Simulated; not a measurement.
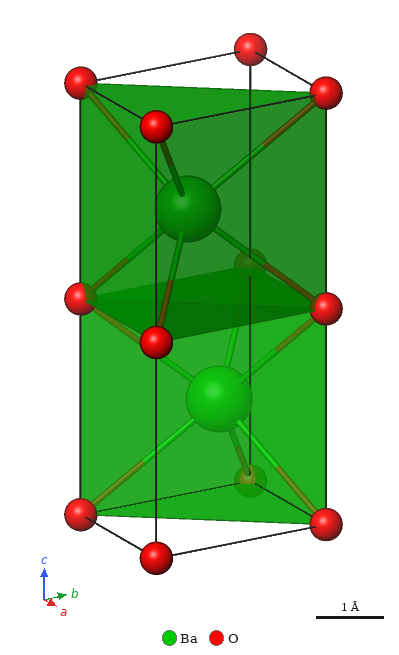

The figure gives a polyhedral picture of the atoms, viewed slightly off an axis. The box is the conventional unit cell; atoms on or close to its faces, edges and corners are drawn wherever they repeat.

BaO, anti-NiAs type, space group P6_3/mmc (No. 194), a = 3.787 Å, b = 3.787 Å, c = 6.617 Å, α = 90.00°, β = 90.00°, γ = 120.00°. Its origin is a structure listed in the Materials Project. Earlier steps of the study may have refined or changed the cell and positions. It was the input of a calculation with the program.

This one geometry was computed with an electronic-structure code (DFT, plane waves, PAW) at six levels of theory: Hartree-Fock, LDA, r2SCAN, HSE06, LC-wPBE and PBE0. It was relaxed beforehand with r2SCAN.

Which level gives the highest pressure at this volume, and what does that say about its equilibrium volume?

Answer. Highest: Hartree-Fock (4.8 GPa), which points to the largest equilibrium volume. Lowest, with the smallest volume: LDA (-4.9 GPa). Levels within 0.5 GPa of each other can't be told apart.

How does the band gap change with the level of theory?

Answer. LDA: a gap of 2.41 eV, indirect; r2SCAN: a gap of 2.90 eV, indirect; HSE06: a gap of 3.81 eV, indirect; PBE0: a gap of 4.53 eV, indirect; LC-wPBE: a gap of 9.05 eV, indirect; Hartree-Fock: a gap of 11.32 eV, indirect.

Collect the results in a table.

Answer.
| level | cutoff (eV) | k-mesh of the run's cell | gap (eV) | pressure (GPa) |
| --- | --- | --- | --- | --- |
| Hartree-Fock | 420 | 6×6×4 | 11.32 | 4.8 |
| LDA | 420 | 12×12×4 | 2.41 | -4.9 |
| r2SCAN | 500 | 12×12×4 | 2.90 | 0.0 |
| HSE06 | 420 | 6×6×4 | 3.81 | -0.4 |
| LC-wPBE | 420 | 6×6×4 | 9.05 | -0.5 |
| PBE0 | 420 | 6×6×4 | 4.53 | -0.4 |

Gaps are taken on the k-mesh or band path of each run.

Cost: 6 timed runs behind this (inputs of 4 atoms) needed 3.1 s to 2 min of wall time each (median 78 s), on 2 threads of Arm Neoverse V2. For example: LDA single point, 3.1 s; r2SCAN single point, 6.6 s; LC-wPBE single point, 52 s; HSE06 single point, 1.7 min; PBE0 single point, 1.7 min. Launch command: `dft run input.yaml --threads 2 --pin off --max-ram 2211MiB --backend cpu --events-out ev --progress --plain --runs-dir out`. The times give a sense of scale, and aren't a controlled comparison. The hosts were shared with other jobs. The program was a development build.
